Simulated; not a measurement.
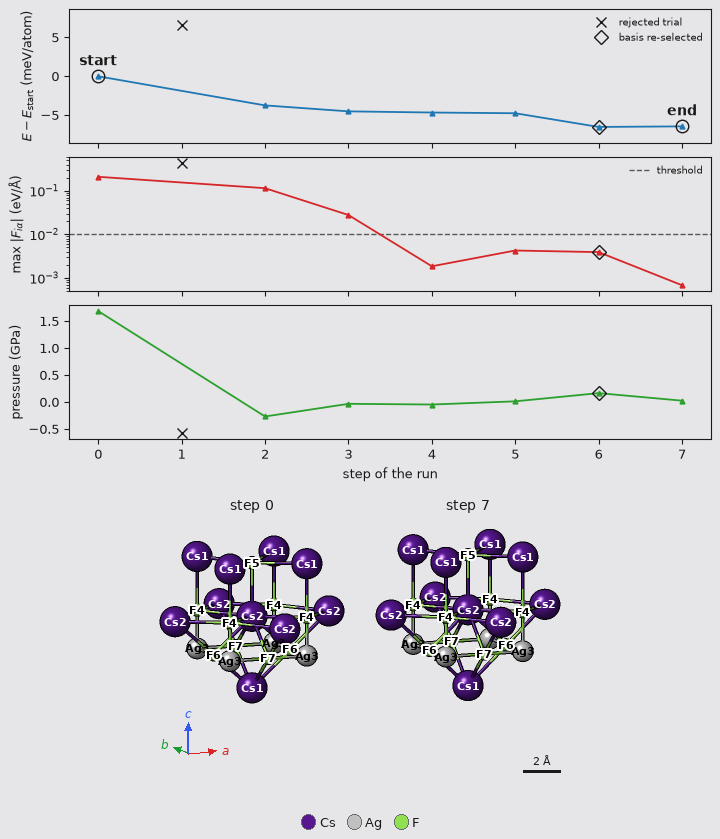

First and last geometry of a relaxation of solid Cs₂AgF₄ (built on the database type), with the history of the run. The picture is a ball-and-stick view of the atoms within 5.0 Å of the atom that moves most (axes of the conventional cell (2 times the calculation's cell)), seen slightly off an axis. Lengths and directions refer to the drawn axes.

Case: structure reported for this formula (I4/mmm, No. 139).

All numbers below come from an electronic-structure code, DFT PBE, scalar-relativistic, plane waves, PAW.

Input
```yaml
crystal:
  lattice:
    - [-2.2905, 2.2905, 7.096]
    - [2.2905, -2.2905, 7.096]
    - [2.2905, 2.2905, -7.096]
  atoms:
    - { symbol: Cs, position: [0.36, 0.36, 0.0] }
    - { symbol: Cs, position: [0.64, 0.64, 0.0] }
    - { symbol: Ag, position: [0.0, 0.0, 0.0], spin: 0.48 }
    - { symbol: F, position: [0.15, 0.15, 0.0] }
    - { symbol: F, position: [0.85, 0.85, 0.0] }
    - { symbol: F, position: [0.5, 0.0, 0.5] }
    - { symbol: F, position: [0.0, 0.5, 0.5] }
basis:
  ecutwfc: 420
kpoints:
  mp_grid: { grid: [12, 12, 12] }
hamiltonian:
  xc: pbe
scf:
  occupations: { method: gaussian, width: 0.1 }
output:
  forces: true
  stress: true
  eigenvalues: true
  populations: true
magnetization:
  spin_polarized: true
relax:
  adjacent_minimum: "off"
  f_tol: 0.01
  max_steps: 80
  cell: { stress_tol: 0.05 }
```

Command:
```bash
dft run input.yaml --threads 1 --pin off --max-ram 2560MiB --backend cpu --events-out ev --progress --plain --runs-dir out
```

> What do the curves and the structures tell?

The run was cut off at its time limit before the relaxation converged, so the last structure is only a point on the way. After 5 accepted moves (7 points after the start) the energy has fallen by 6.4 meV per atom. The largest force component goes from 0.21 to 0.00068 eV/Å. The pressure goes from 1.69 to 0.03 GPa. The line search rejected the trial step at point 1 of the run, counted from 0. At 1 point the geometry stayed and the basis and grid were re-selected for the new cell (energy shift of 1.8 meV per atom at most each time). The largest moves relative to the cell, 0.050 Å, are those of Cs1 and Cs2. Cs2 goes along +c. Largest moves by element: Cs 0.050 Å, F 0.014 Å. Ag stays in place. Cell: a = b 4.581 → 4.576 Å (−0.1 %), c 14.192 → 14.685 Å (+3.5 %). Volume +3.3 %. Near-neighbour distances that change, for instance: Cs1–F6 3.032 → 3.110 Å, Cs1–F4 2.980 → 3.047 Å, Ag3–F4 2.129 → 2.189 Å, Cs1–F5 3.242 → 3.237 Å. Bond angles that change, for instance: Cs1–F6–Cs2 81.9° → 85.3°, Cs1–F6–Cs1 98.1° → 94.7°, Cs2–F4–Cs2 175.0° → 177.1°. The space group stays I4/mmm (No. 139). Cost: 22 min on 1 thread of Arm Neoverse V2, on a shared host, peak memory 1.4 GiB.
